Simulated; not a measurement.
Cell and atoms:

```cif
data_structure
_symmetry_space_group_name_H-M 'P 1'
_symmetry_Int_Tables_number 1
_cell_length_a 3.4382
_cell_length_b 3.4382
_cell_length_c 18.3066
_cell_angle_alpha 90.000
_cell_angle_beta 90.000
_cell_angle_gamma 120.000
_cell_volume 187.41
loop_
_atom_site_label
_atom_site_type_symbol
_atom_site_fract_x
_atom_site_fract_y
_atom_site_fract_z
_atom_site_occupancy
W1 W 0.33333 0.66667 0.50000 1
S1 S 0.66667 0.33333 0.40800 1
S2 S 0.66667 0.33333 0.59200 1
```

What does this file describe?

The stoichiometry is WS$_{2}$. It has 3 atoms to the cell (1 W, 2 S). The coordination shell of W holds six S in a trigonal prismatic arrangement at 2.60 Å. S sits among three W in a trigonal pyramidal arrangement at 2.60 Å. Some metal-metal contacts may not be counted. The contacts within bonding distance build WS2 layers parallel to (001).

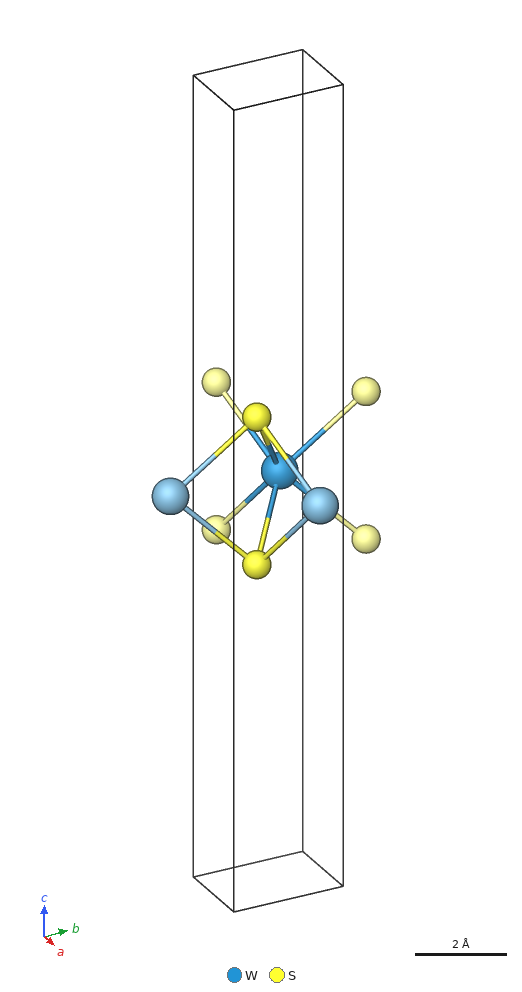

The image is a ball-and-stick drawing of a crystal, viewed slightly off an axis. The simulation cell is drawn as a box. Bonded neighbours in the next cells are drawn too, in fainter colours.

Its origin is a structure listed in the Materials Project. The cell was then strained or its atoms displaced on purpose. A calculation with the program used it as input.

At this level of theory the run's own cell isn't at rest (stretched, at -9 GPa and forces up to 3.0 eV/Å), so its distances can differ from those at equilibrium, the more so the softer the solid.

The PBEsol single point behind this (3 atoms in its input) needed 6.8 s of wall time on one thread of Intel Xeon 6975P-C (Granite Rapids), with a peak memory of 0.45 GiB. Command: `dft run input.yaml --threads 1 --pin off --max-ram 2560MiB --backend cpu --events-out ev --progress --plain --runs-dir out`. The host was shared, and the program was a development build.
